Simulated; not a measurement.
The coordinates of a crystal:

```
CELL_PARAMETERS angstrom
3.20239 0.00000 0.00000
-1.60120 2.77335 0.00000
0.00000 0.00000 5.23197
ATOMIC_POSITIONS crystal
Co 0.33333 0.66667 0.00330
Co 0.66667 0.33333 0.50330
O 0.33333 0.66667 0.37170
O 0.66667 0.33333 0.87170
```

What crystal do these data define?

Answer. The structure is one of CoO. Space group P6_3mc (No. 186), lattice primitive hexagonal. It belongs to the family called wurtzite. Atoms per cell: 4 (2 Co, 2 O). The polyhedra are CoO4 tetrahedra; they share corners. The neighbours of Co are four O in a tetrahedral arrangement at 1.93 to 1.97 Å. The coordination shell of O holds four Co in a tetrahedral arrangement at 1.93 to 1.97 Å. The bonds build a three-dimensional framework.

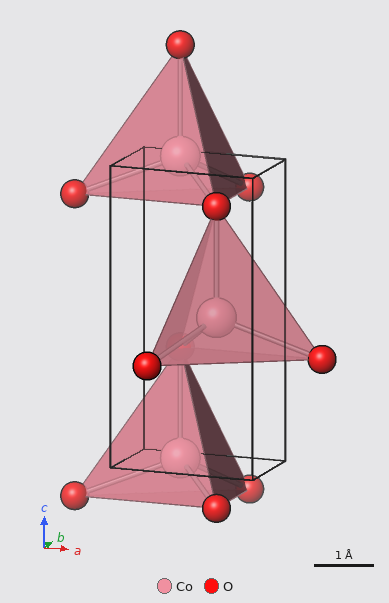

A polyhedral picture of a crystal structure, seen slightly off an axis. The frame is the conventional unit cell; atoms at its boundary are shown with their periodic copies. Some neighbours outside the box are added.

Origin of the cell: a structure listed in the Materials Project. Earlier steps of the study may have refined or changed the cell and positions. It was run through an electronic-structure code as a DFT input.

Time and hardware: the r2SCAN single point behind this (4 atoms in its input) needed 4.1 min on one thread of Intel Xeon at 2.5 GHz (Skylake/Cascade Lake), with a peak memory of 0.64 GiB. Command: `dft run input.yaml --threads 1 --pin off --max-ram 2560MiB --backend cpu --events-out ev --progress --plain --runs-dir out`. The host was shared with other jobs. The program was a development build.
